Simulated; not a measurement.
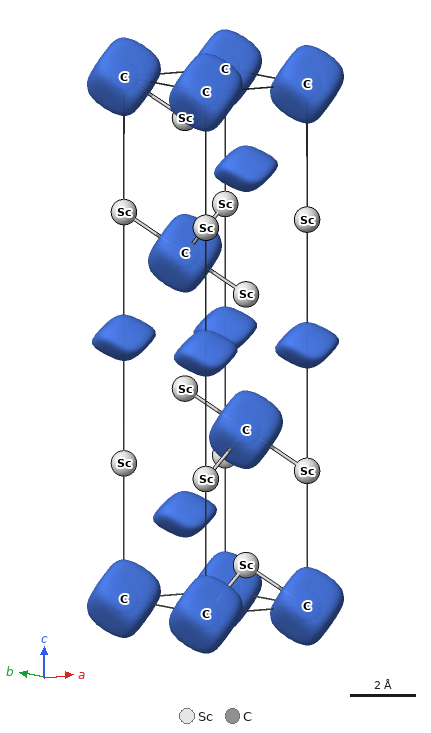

Figure. Sc₂C. Isosurface of the ELF at 0.65 (blue), seen at an oblique angle. Only the valence region is drawn (cores and ρ < 0.01 e/Å³ removed). Sticks mark near contacts.

Space group R-3m; a cell that goes back to a database of computed crystals (as listed there, or changed since), not necessarily the ambient phase.

Computed with an electronic-structure code, DFT PBE, scalar-relativistic, plane waves, PAW.

In a PAW calculation such maps are meaningful between the atoms, not at the nuclei.

```
Sc C
1.0
     3.33331    0.00000    0.00000
    -1.66665    2.88673    0.00000
     0.00000    0.00000   16.61558
Sc C
6 3
Direct
  0.66667 0.33333 0.07403
  0.33333 0.66667 0.40736
  0.00000 0.00000 0.74070
  0.00000 0.00000 0.25930
  0.66667 0.33333 0.59264
  0.33333 0.66667 0.92597
  0.00000 0.00000 0.00000
  0.66667 0.33333 0.33333
  0.33333 0.66667 0.66667
```

What do the ELF domains correspond to?

At this value the surface marks out three regions wrapped around C (the valence shell of each) and three pockets between the atoms, centred on no nucleus (multi-centre or interstitial), counted in one cell of 9 atoms. Regions shared between cells count once. Profiles from the grid: Sc–C (2.28 Å): the ELF peaks at about 0.80 in the valence shell of C, 0.7 Å from its nucleus, and is about 0.25 at the midpoint.

Run time: the PBE cell relaxation behind this (3 atoms in its input) needed 70 s on one thread of Arm Neoverse V1, with a peak memory of 0.46 GiB. The command was `dft run input.yaml --threads 1 --pin off --max-ram 2560MiB --backend cpu --events-out ev --progress --plain --runs-dir out`. The host was shared, and the program was a development build.
